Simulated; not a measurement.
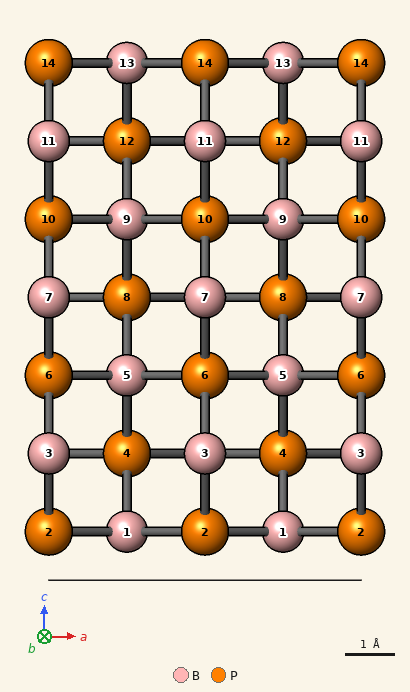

This is a (1 1 0) slab of BP as cut from the relaxed bulk. A ball-and-stick model of the 2 × 1 repeat of the cell, outlined in the plane, without the vacuum, seen along the b axis.

The calculation used DFT PBE, scalar-relativistic, plane waves, PAW. (plane-wave cutoff 420 eV; occupations gaussian; no spin polarisation) The k-mesh is chosen for each cell (10×10×10, 8×6×1). Smearing widths differ between the runs.

Change: The atoms of the slab are relaxed at the bulk's in-plane cell.

Input file:
```yaml
crystal:
  lattice:
    - [3.2161364111, 0.0, 0.0]
    - [0.0, 4.548303731, 0.0]
    - [0.0, 0.0, 24.6484092332]
  atoms:
    - { symbol: B, position: [0.5, 0.5, 0.3042792713] }
    - { symbol: P, position: [0.0, 0.25, 0.3042792713] }
    - { symbol: B, position: [0.0, 0.0, 0.3695195142] }
    - { symbol: P, position: [0.5, 0.75, 0.3695195142] }
    - { symbol: B, position: [0.5, 0.5, 0.4347597571] }
    - { symbol: P, position: [0.0, 0.25, 0.4347597571] }
    - { symbol: B, position: [0.0, 0.0, 0.5] }
    - { symbol: P, position: [0.5, 0.75, 0.5] }
    - { symbol: B, position: [0.5, 0.5, 0.5652402429] }
    - { symbol: P, position: [0.0, 0.25, 0.5652402429] }
    - { symbol: B, position: [0.0, 0.0, 0.6304804858] }
    - { symbol: P, position: [0.5, 0.75, 0.6304804858] }
    - { symbol: B, position: [0.5, 0.5, 0.6957207287] }
    - { symbol: P, position: [0.0, 0.25, 0.6957207287] }
basis:
  ecutwfc: 420
kpoints:
  mp_grid: { grid: [8, 6, 1] }
hamiltonian:
  xc: pbe
scf:
  occupations: { method: gaussian, width: 0.05 }
output:
  forces: true
  eigenvalues: true
  write_density: true
  write_potential: true
  elf: true
  volumetric_format: npy
relax:
  adjacent_minimum: "off"
  f_tol: 0.02
  max_steps: 60
efield:
  axis: 3
  dipole_correction: true
  ramp_width: 0.04
```

Command:
```bash
dft run input.yaml --threads 1 --pin off --max-ram 2560MiB --backend cpu --events-out ev --progress --plain --runs-dir out
```

What is the effect?

Answer. The surface energy (mean of the two faces) falls from 2.81 to 1.96 J/m². The top spacing, between the BP and BP planes, goes from 1.61 to 1.49 Å (−7.1 %), the bottom one (BP to BP) from 1.61 to 1.49 Å (−7.1 %). The top plane rumples by 0.48 Å. The cell stays as it was. The largest moves relative to the structure's centre, 0.41 Å, are those of B1 and B13. B1 goes at 32° to the normal (+c side). Largest moves by element: B 0.41 Å, P 0.14 Å. Near-neighbour distances before and after: B–P 1.969 → 1.897 to 2.040 Å.

Drawn alike, the variant:

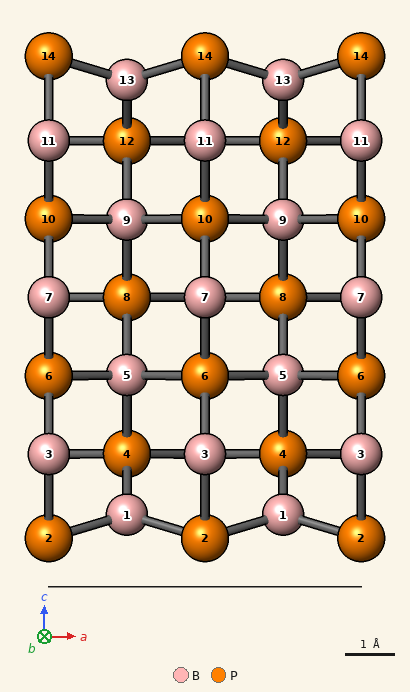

Wall time of the runs with 14 atoms in the input, where recorded: PBE single point, 96 s; PBE relaxation, 6.1 min. They ran on one thread of Intel Xeon at 2.5 GHz (Skylake/Cascade Lake). Each time covers all that its run computed. The hosts were shared, and the program was a development build.
